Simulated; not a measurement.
## Single-point calculation of C16HSi16 (part 3 of 3)

Continued. System: C16HSi16 (slab, 33 atoms in the cell). Method: DFT PBE+D3(BJ), scalar-relativistic, plane waves, PAW, PAW set soft_1, spin-polarised; cutoff 420 eV, 5×3×1 k-mesh, Gaussian smearing of 0.05 eV, collinear spins. The structure derives from an entry of the Crystallography Open Database.

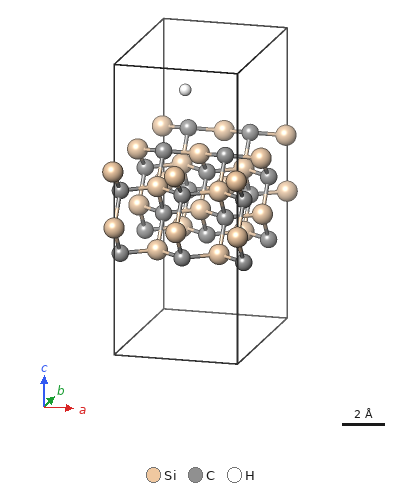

**Figure 1.** The input geometry (ball-and-stick view of the cell of the calculation, with the vacuum cut short, seen slightly off an axis). An atom can appear more than once, as a periodic image.

## What the program printed, continued
```
  k-point 2 ↑: bands = ["-16.3265", "-14.9021", "-14.6699", "-14.4657", "-14.4556", "-13.5219", "-13.3505", "-13.2080", "-12.9489", "-12.7707", "-12.3989", "-12.2865", "-12.0899", "-11.5731", "-11.4522", "-11.1995", "-9.4173", "-8.9492", "-8.8292", "-8.7071", "-8.5033", "-8.1644", "-8.1345", "-8.1178", "-7.7938", "-7.5809", "-7.3670", "-6.4422", "-6.2796", "-6.0689", "-6.0326", "-5.8510", "-5.8398", "-5.6080", "-5.4893", "-5.1818", "-5.1198", "-4.7811", "-4.6098", "-4.4880", "-4.4040", "-4.2769", "-4.0866", "-4.0730", "-3.9798", "-3.8841", "-3.7910", "-3.5508", "-3.5150", "-3.4820", "-3.3837", "-3.2432", "-3.1152", "-2.9809", "-2.7144", "-2.3655", "-2.1915", "-1.9152", "-1.8377", "-1.4987", "-1.3557", "-1.2628", "-1.1689", "-1.0591", "-0.9552", "-0.5159", "-0.0649", "-0.0242", "0.3417", "0.3826", "0.8482", "1.3529", "1.4795", "1.8262", "2.3042", "2.6398", "3.4887", "3.6495", "3.7824", "3.9031", "4.0419", "4.1354", "4.2845", "4.3662", "4.4830", "4.7095", "4.8340", "4.8690", "4.9762", "5.0682", "5.1077", "5.1961", "5.2417", "5.3116", "5.3702", "5.4218", "5.4646", "5.5737"]
  k-point 7 ↓: bands = ["-15.7666", "-15.2591", "-15.1435", "-14.6602", "-13.9460", "-13.5829", "-13.3601", "-13.3555", "-13.0661", "-12.8960", "-12.3654", "-12.2203", "-12.1732", "-11.7808", "-11.7496", "-11.4148", "-8.7473", "-8.6643", "-8.3203", "-8.3167", "-8.0616", "-7.9899", "-7.9333", "-7.7613", "-7.2194", "-6.8670", "-6.7674", "-6.7623", "-6.4091", "-6.2061", "-6.0539", "-5.9385", "-5.7083", "-5.6141", "-5.5657", "-5.4641", "-5.4427", "-5.3065", "-4.9904", "-4.8333", "-4.6374", "-4.6047", "-4.3880", "-4.1091", "-4.1064", "-4.0309", "-3.8421", "-3.7629", "-3.7138", "-3.5811", "-3.5393", "-3.4517", "-3.3485", "-3.1318", "-3.0498", "-2.7900", "-1.8700", "-1.7555", "-1.5478", "-1.4866", "-1.2850", "-1.2333", "-1.0646", "-0.9871", "-0.0680", "-0.0119", "0.1017", "0.2241", "0.9758", "1.0701", "1.2624", "1.5391", "2.3493", "2.6863", "3.0737", "3.2559", "3.3013", "3.5793", "3.8323", "3.8959", "4.0273", "4.1061", "4.2670", "4.5838", "4.7298", "4.7693", "4.8178", "5.0201", "5.1424", "5.1864", "5.2513", "5.3157", "5.4209", "5.4357", "5.6117", "5.7979", "5.8538", "5.9502"]
--- Löwdin populations: 33 sites ---
  site symbol       q [e]    m [muB]
     0     Si      3.0400     0.0020
     1     Si      3.0397    -0.0010
     2     Si      3.0397     0.0003
     3     Si      3.0398    -0.0007
     4      C      4.8693     0.0004
     5      C      4.8692     0.0034
     6      C      4.8693     0.0014
     7      C      4.8692     0.0020
     8     Si      2.9917    -0.0000
     9     Si      2.9915    -0.0001
    10     Si      2.9917     0.0001
    11     Si      2.9913    -0.0004
    12      C      4.9123     0.0002
    13      C      4.9126     0.0005
    14      C      4.9126     0.0004
    15      C      4.9127     0.0009
    16     Si      2.9698     0.0045
    17     Si      2.9690    -0.0002
    18     Si      2.9691     0.0006
    19     Si      2.9690    -0.0001
    20      C      4.9455     0.0002
    21      C      4.9454     0.0005
    22      C      4.9455     0.0001
    23      C      4.9446     0.0014
    24     Si      2.9017     0.0001
    25     Si      2.9035    -0.0022
    26     Si      2.9016     0.0001
    27     Si      2.9146    -0.0106
    28      C      4.9337     0.0149
    29      C      4.9340     0.0012
    30      C      4.9335     0.0043
    31      C      4.9340     0.0008
    32      H      0.9891     0.9700
  spilling = 0.013518 (of n_electrons = 129.000000)
```

## File populations.tsv
```
# site	symbol	l	j	q_up	q_dn
# orbitals = lowdin
# n_electrons = 129.000000
# spilling = 0.013518
0	Si	0_3S	-	0.548342	0.547763
0	Si	1_3P	-	0.972670	0.971226
1	Si	0_3S	-	0.547933	0.548083
1	Si	1_3P	-	0.971428	0.972252
2	Si	0_3S	-	0.548034	0.547958
2	Si	1_3P	-	0.971969	0.971718
3	Si	0_3S	-	0.547945	0.548068
3	Si	1_3P	-	0.971568	0.972173
4	C	0_2S	-	0.624409	0.624337
4	C	1_2P	-	1.810409	1.810115
5	C	0_2S	-	0.624466	0.624265
5	C	1_2P	-	1.811849	1.808640
6	C	0_2S	-	0.624402	0.624327
6	C	1_2P	-	1.810918	1.809642
7	C	0_2S	-	0.624496	0.624274
7	C	1_2P	-	1.811120	1.809320
8	Si	0_3S	-	0.479056	0.479073
8	Si	1_3P	-	1.016747	1.016775
9	Si	0_3S	-	0.479055	0.479058
9	Si	1_3P	-	1.016650	1.016777
10	Si	0_3S	-	0.479098	0.479049
10	Si	1_3P	-	1.016792	1.016731
11	Si	0_3S	-	0.478864	0.479119
11	Si	1_3P	-	1.016617	1.016746
12	C	0_2S	-	0.594084	0.593623
12	C	1_2P	-	1.862181	1.862439
13	C	0_2S	-	0.593884	0.593774
13	C	1_2P	-	1.862661	1.862287
14	C	0_2S	-	0.593843	0.593804
14	C	1_2P	-	1.862650	1.862271
15	C	0_2S	-	0.593899	0.593766
15	C	1_2P	-	1.862886	1.862099
16	Si	0_3S	-	0.469807	0.469344
16	Si	1_3P	-	1.017357	1.013340
17	Si	0_3S	-	0.469512	0.469531
17	Si	1_3P	-	1.014895	1.015047
18	Si	0_3S	-	0.469501	0.469530
18	Si	1_3P	-	1.015371	1.014707
19	Si	0_3S	-	0.469495	0.469540
19	Si	1_3P	-	1.014961	1.014984
20	C	0_2S	-	0.582456	0.582615
20	C	1_2P	-	1.890429	1.890023
21	C	0_2S	-	0.582531	0.582489
21	C	1_2P	-	1.890424	1.889937
22	C	0_2S	-	0.582632	0.582506
22	C	1_2P	-	1.890209	1.890187
23	C	0_2S	-	0.582477	0.582367
23	C	1_2P	-	1.890552	1.889220
24	Si	0_3S	-	0.496259	0.496265
24	Si	1_3P	-	0.954626	0.954512
25	Si	0_3S	-	0.496065	0.496300
25	Si	1_3P	-	0.954607	0.956549
26	Si	0_3S	-	0.496257	0.496261
26	Si	1_3P	-	0.954595	0.954478
27	Si	0_3S	-	0.495191	0.496676
27	Si	1_3P	-	0.956800	0.965949
28	C	0_2S	-	0.605074	0.598974
28	C	1_2P	-	1.869224	1.860399
29	C	0_2S	-	0.602097	0.601787
29	C	1_2P	-	1.865491	1.864606
30	C	0_2S	-	0.602172	0.601482
30	C	1_2P	-	1.866748	1.863123
31	C	0_2S	-	0.601994	0.601895
31	C	1_2P	-	1.865384	1.864727
32	H	0_1S	-	0.979563	0.009566
```

## Summary

- outcome: converged
- electrons treated: 129
- free energy: −14193.1875 eV
- vacuum level above the Fermi level, top face: 5.02 eV
- vacuum level above the Fermi level, bottom face: 4.92 eV
- Fermi energy: −0.695 eV
- gap on the k-point mesh: 0.34 eV
- net moment of the cell: 1.00 μB
- integrated absolute moment: 1.04 μB
- vacuum level above the Fermi level (upper face): 5.02 eV
- largest force (length of the vector): 3.303 eV/Å
- hardware: 4 threads of Arm Neoverse V1, 24 GiB of memory available, shared host
- wall time: 2 min (CPU time 7.8 min)
- peak memory: 3.2 GiB

## Remarks

Warnings of the run: no lower state was ruled out; the exchange-correlation potential is rough where the density is thin.
